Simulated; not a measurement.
## Run report: Zr$_{7}$SnO$_{16}$, geometry relaxation (part 3 of 3)

The same run, continued: Zr$_{7}$SnO$_{16}$ (defect cell, 24 atoms in the cell); DFT, PBE, plane-wave PAW, default files, scalar-relativistic, no spin polarisation; cutoff 420 eV, 3×3×3 k-mesh, Fermi–Dirac smearing of 0.01 eV. The structure derives from a Materials Project entry. It belongs to a series of runs on one base structure; here: Sn on a Zr site, charge +0, ions relaxed.

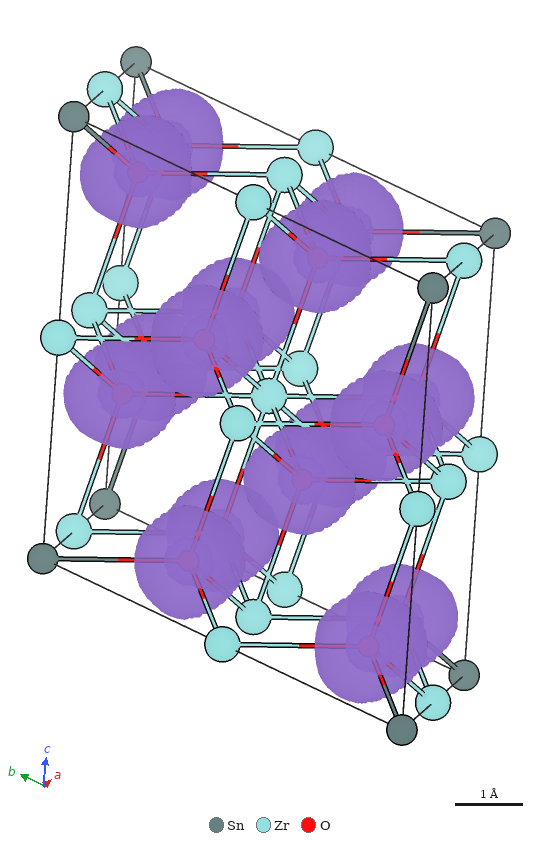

Figure 1. Isosurface of the electron localisation function at 0.7 (purple), seen at an oblique angle. Only the valence region is drawn (cores and ρ < 0.01 e/Å³ removed). Sticks mark near contacts. The outline is the calculation cell. Along the contacts the grid gives the following. Sn–O (2.20 Å): the ELF is about 0.20 at the midpoint. Zr–O (2.20 Å): the ELF peaks at about 0.85 in the valence shell of O, 0.6 Å from its nucleus, and drops to about 0.20 between the two atoms.

The run was set up as follows.

### Input file
```yaml
crystal:
  lattice:
    - [0.0, 5.0901454116, 5.0901454116]
    - [5.0901454116, 0.0, 5.0901454116]
    - [5.0901454116, 5.0901454116, 0.0]
  atoms:
    - { symbol: Sn, position: [0.0, 0.0, 0.0] }
    - { symbol: Zr, position: [0.0, 0.0, 0.5] }
    - { symbol: Zr, position: [0.0, 0.5, 0.0] }
    - { symbol: Zr, position: [0.0, 0.5, 0.5] }
    - { symbol: Zr, position: [0.5, 0.0, 0.0] }
    - { symbol: Zr, position: [0.5, 0.0, 0.5] }
    - { symbol: Zr, position: [0.5, 0.5, 0.0] }
    - { symbol: Zr, position: [0.5, 0.5, 0.5] }
    - { symbol: O, position: [0.125, 0.125, 0.125] }
    - { symbol: O, position: [0.125, 0.125, 0.625] }
    - { symbol: O, position: [0.125, 0.625, 0.125] }
    - { symbol: O, position: [0.125, 0.625, 0.625] }
    - { symbol: O, position: [0.625, 0.125, 0.125] }
    - { symbol: O, position: [0.625, 0.125, 0.625] }
    - { symbol: O, position: [0.625, 0.625, 0.125] }
    - { symbol: O, position: [0.625, 0.625, 0.625] }
    - { symbol: O, position: [0.375, 0.375, 0.375] }
    - { symbol: O, position: [0.375, 0.375, 0.875] }
    - { symbol: O, position: [0.375, 0.875, 0.375] }
    - { symbol: O, position: [0.375, 0.875, 0.875] }
    - { symbol: O, position: [0.875, 0.375, 0.375] }
    - { symbol: O, position: [0.875, 0.375, 0.875] }
    - { symbol: O, position: [0.875, 0.875, 0.375] }
    - { symbol: O, position: [0.875, 0.875, 0.875] }
kpoints:
  mp_grid: { grid: [3, 3, 3] }
scf:
  occupations: { method: fermi_dirac, width: 0.01 }
hamiltonian:
  xc: pbe
  pseudopotentials: { kind: paw }
output:
  forces: true
  stress: true
  populations: true
  efg:
    quadrupole_moments_barn: { Sn: -0.132, Zr: -0.176, O: -0.02558 }
    contact_densities: true
  write_density: true
  write_potential: true
  elf: true
  volumetric_format: npy
relax:
  f_tol: 0.03
  max_steps: 40
```

Command:
```bash
dft run input.yaml --threads 1 --pin off --max-ram 2560MiB --backend cpu --events-out ev --progress --plain --runs-dir out
```

### Key numbers

- outcome: converged
- electrons treated: 194
- free energy: −44424.6890 eV
- Fermi energy: 13.150 eV
- gap on the k-point mesh: 2.15 eV
- pressure: 4.26 GPa
- final volume: 263.77 Å³
- field gradient V_zz (10²¹ V/m²): Sn 0.0000, Zr −1.15, Zr −1.15, Zr −1.15, Zr −1.15, Zr −1.15, Zr −1.15, Zr 0.0000 (the first 8 of 24 sites)
- largest force (length of the vector) at the end: 0.019 eV/Å
- hardware: 1 thread of Arm Neoverse V1, 24 GiB of memory available, shared host
- wall time: 29 s
- peak memory: 0.66 GiB

### Notes

Warnings of the run: the field gradients leave out spin–orbit coupling; the SCF threshold is looser than advised for the printed stress.
